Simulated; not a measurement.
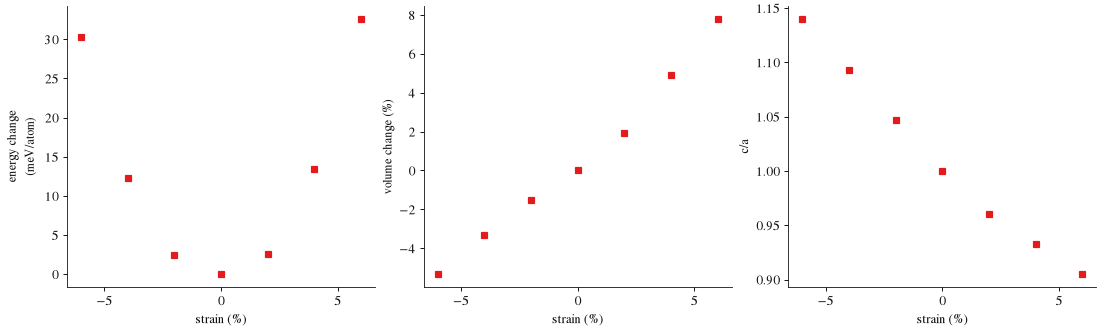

The plot gives the computed energy change, volume change and c/a against strain for CaHg, space group Pm-3m (No. 221).

Structure:
```
CELL_PARAMETERS angstrom
3.79950 0.00000 0.00000
0.00000 3.79950 0.00000
0.00000 0.00000 3.79950
ATOMIC_POSITIONS crystal
Ca 0.00000 0.00000 0.00000
Hg 0.50000 0.50000 0.50000
```

How it was computed, with an electronic-structure code: energy, stress and cell of a relaxed crystal along a series of strains, atoms and what the cell freedom names relaxed within the symmetry; plane waves with PAW datasets, Γ-centred k mesh; energies extrapolated to zero smearing. Level: PBE, no spin polarisation.

| setting | value |
| --- | --- |
| wave cutoff | 420 eV |
| k mesh | 12×12×12 |
| occupations | Gaussian |
| smearing width | 0.1 eV |
| strain kind | biaxial in the ab plane |
| cell freedom | length and tilt of c free |

Q: Does the undistorted structure sit at the bottom of the curve?

A: Yes: the energy rises on both sides of the starting structure, which is therefore a minimum along this path.

Q: How does the volume change vary with strain?

A: It rises from −5.33 % at strain −6 % to 7.79 % at 6 %.

Wall-clock times with 2 atoms in the input: PBE single point, 4.4 s; PBE cell relaxation (6 runs), 33 to 42 s each. They ran on one thread (processor not recorded). Each time covers all that its run computed. The program was a development build.
